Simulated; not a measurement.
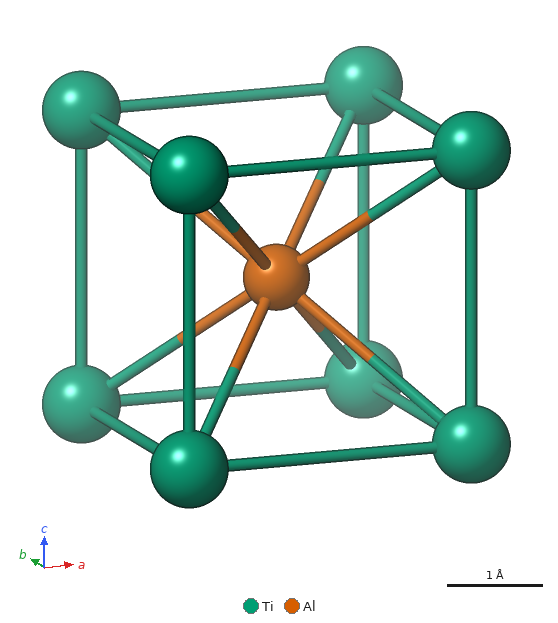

The starting point is a symmetric starting cell of TiAl. The picture is a ball-and-stick view of the cell of the calculation, seen slightly off an axis.

Level of theory: DFT PBEsol, scalar-relativistic, plane waves, PAW. (plane-wave cutoff 420 eV; k-point mesh 12 × 12 × 12; occupations gaussian; smearing width 0.1 eV; no spin polarisation)

Change: The cell is strained by −1.2 % along b and +1.8 % across it (volume +2.5 %), the atoms keeping their fractional coordinates. No relaxation follows. The starting cell wasn't computed here and needn't be at equilibrium, so the pressure needn't be due to the change alone.

The input:
```yaml
crystal:
  lattice:
    - [3.2376859402, 0.0, 0.0]
    - [0.0, 3.1423140202, 0.0]
    - [0.0, 0.0, 3.2376859402]
  atoms:
    - { symbol: Ti, position: [0.0, 0.0, 0.0] }
    - { symbol: Al, position: [0.5, 0.5, 0.5] }
basis:
  ecutwfc: 420
kpoints:
  mp_grid: { grid: [12, 12, 12] }
hamiltonian:
  xc: pbesol
scf:
  occupations: { method: gaussian, width: 0.1 }
output:
  forces: true
  stress: true
  eigenvalues: true
  populations: true
```

**Predict the response.**

Some distances before and after: Ti–Ti 3.179 → 3.142 to 3.238 Å, Al–Ti 2.753 → 2.777 Å. The space group (tolerance 0.01 Å) goes from Pm-3m (No. 221) to P4/mmm (No. 123). The pressure is −5.0 GPa (not all of it need come from the change, since the unchanged cell can be under pressure at this level too). The principal stresses (compression positive) are −5.7 GPa along b and −4.6 GPa across it. All forces vanish by symmetry.

The changed structure in the same view:

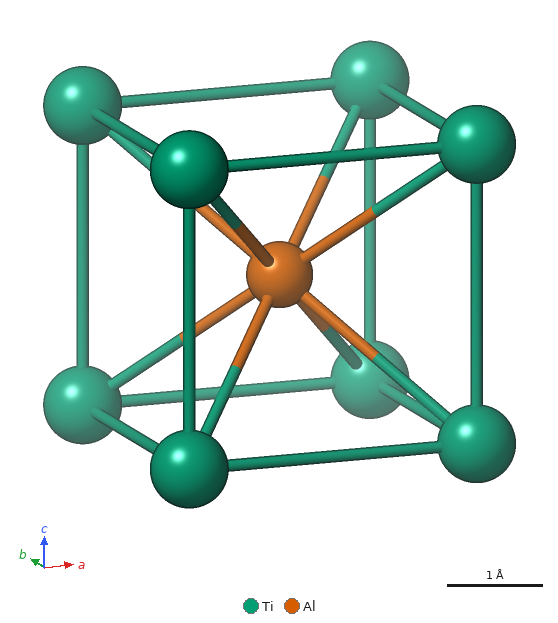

Time and hardware: the PBEsol single point behind this (2 atoms in its input) took 5.7 s on one thread (processor not recorded). The program was a development build.
